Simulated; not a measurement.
SiNi₂

Input file:

```
crystal:
  lattice:
    - [3.86954549, 0.0, 0.0]
    - [-1.934772745, 3.3511246955, 0.0]
    - [0.0, 0.0, 4.9268111892]
  atoms:
    - { symbol: Si, position: [0.3333333333, 0.6666666667, 0.75] }
    - { symbol: Si, position: [0.6666666667, 0.3333333333, 0.25] }
    - { symbol: Ni, position: [0.0, 0.0, 0.0] }
    - { symbol: Ni, position: [0.0, 0.0, 0.5] }
    - { symbol: Ni, position: [0.3333333333, 0.6666666667, 0.25] }
    - { symbol: Ni, position: [0.6666666667, 0.3333333333, 0.75] }
basis:
  ecutwfc: 500
kpoints:
  mp_grid: { grid: [12, 12, 8] }
hamiltonian:
  xc: r2scan
scf:
  occupations: { method: gaussian, width: 0.15 }
output:
  forces: true
  stress: true
  eigenvalues: true
  write_density: true
  write_potential: true
  elf: true
  volumetric_format: npy
```

Command:

```sh
dft run input.yaml --threads 2 --pin off --max-ram 5120MiB --backend cpu --events-out ev --progress --plain --runs-dir out
```

Below, planes, directions and counts refer to the conventional cell (a = 3.87 Å, b = 3.87 Å, c = 4.93 Å, α = 90.00°, β = 90.00°, γ = 120.00°).

Space group P6₃/mmc; computed without spin polarisation.

Level of theory: DFT r2SCAN, scalar-relativistic, plane waves, PAW.

**What will maps of the valence pseudo-density and electron localisation function show?**

Si–Ni (2.23 Å): the density is about 0.54 e/Å³ at the midpoint; the ELF peaks at about 0.70 between the atoms.
Ni–Ni (2.46 Å): ρ is about 0.34 e/Å³ halfway; the ELF is about 0.20 at the midpoint: no localised pair shows between them.
Si–Ni (2.46 Å): ρ at the midpoint is about 0.35 e/Å³; the ELF peaks at about 0.60 in the valence shell of Si, 1.0 Å from its nucleus, and is about 0.40 at the midpoint.
Si–Ni (2.55 Å): ρ at the midpoint is about 0.33 e/Å³; the ELF peaks at about 0.60 in the valence shell of Si, 0.9 Å from its nucleus, and is about 0.40 at the midpoint.

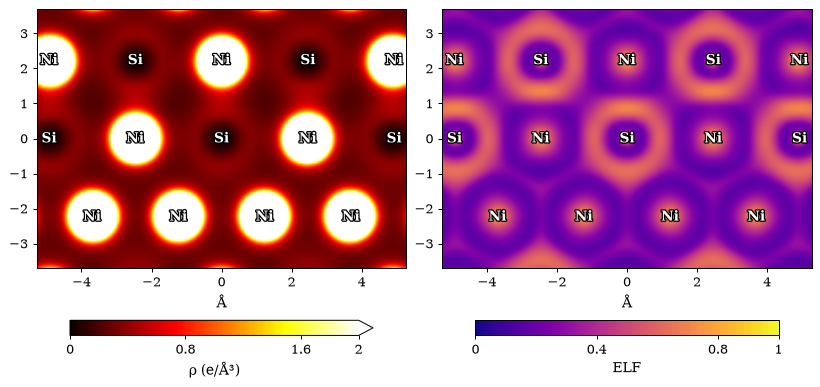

Computed valence pseudo-density and electron localisation function on the (110) plane of the conventional cell, in this order. 

In a PAW calculation such maps are meaningful between the atoms, not at the nuclei.

Cost: the r2SCAN single point behind this (6 atoms in its input) took 27 s on 2 threads of Arm Neoverse V2, with a peak memory of 0.65 GiB. The host was shared with other jobs. The program was a development build.
